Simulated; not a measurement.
The input:

```yaml
crystal:
  lattice:
    - [4.49985249, 0.0, 0.0]
    - [0.0, 4.49985249, 0.0]
    - [0.0, 0.0, 6.32643334]
  atoms:
    - { symbol: Te, position: [0.0, 0.0, 0.5] }
    - { symbol: Cd, position: [0.0, 0.5, 0.2323151] }
    - { symbol: Cd, position: [0.5, 0.0, 0.7676849] }
    - { symbol: Se, position: [0.5, 0.5, 0.0] }
hamiltonian:
  xc: lda
  pseudopotentials: { kind: paw }
kpoints:
  mp_grid: { grid: [6, 6, 4] }
  band_path:
    path:
      - [[0.0, 0.0, 0.0], [0.0, 0.5, 0.0], [0.5, 0.5, 0.0], [0.0, 0.0, 0.0], [0.0, 0.0, 0.5], [0.0, 0.5, 0.5], [0.5, 0.5, 0.5], [0.0, 0.0, 0.5]]
      - [[0.0, 0.5, 0.0], [0.0, 0.5, 0.5]]
      - [[0.5, 0.5, 0.0], [0.5, 0.5, 0.5]]
    npoints: 14
scf:
  occupations: { method: fermi_dirac, width: 0.05 }
  n_extra_bands: 10
output:
  forces: true
  stress: true
  eigenvalues: true
  fatbands: true
  write_density: true
  write_potential: true
  elf: true
  volumetric_format: npy
```

System: Cd₂TeSe, space group P-4m2, 4 atoms in the cell.

Computed with an electronic-structure code: LDA, built-in PAW, no spin polarisation, no spin-orbit coupling, 6×6×4 k mesh, 420 eV cutoff, Fermi-Dirac smearing of 0.05 eV.

What does the calculation give for the electronic structure? The path is Γ–X–M–Γ–Z–R–A–Z|X–R|M–A.

A semiconductor. The gap along this path is 0.20 eV and direct: both edges lie at Γ. Two bands meet at the valence-band top at Γ: it is doubly degenerate (spin aside). The next level lies only 0.07 eV lower. The direct gaps are 3.29 eV at X, 1.83 eV at R and 3.50 eV at Z.

Spin-orbit coupling is left out, which matters for Te and Se and can close so small a gap. The PAW data sets were made with another functional. LDA, GGA and most meta-GGA functionals understate gaps. The cell comes from a database of computed structures, and whether it is the stable form of this composition wasn't checked.

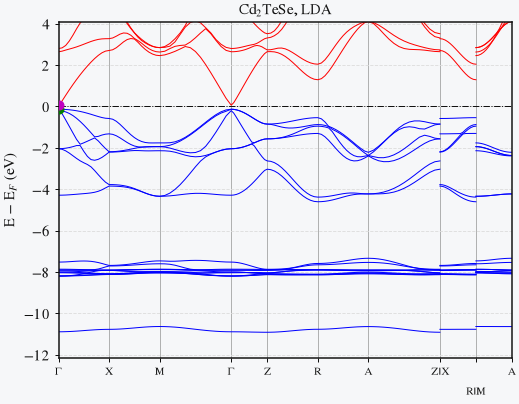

Band structure. Energies are counted from the Fermi level.

Timing: a run of the LDA band structure behind this (4 atoms in its input) took 44 s of wall time on one thread of Intel Xeon at 2.3 GHz, with a peak memory of 0.68 GiB. The command was `dft run input.yaml --threads 1 --pin off --max-ram 3584MiB --backend cpu --events-out ev --progress --plain --runs-dir out`. The host was shared with other jobs. The program was a development build.
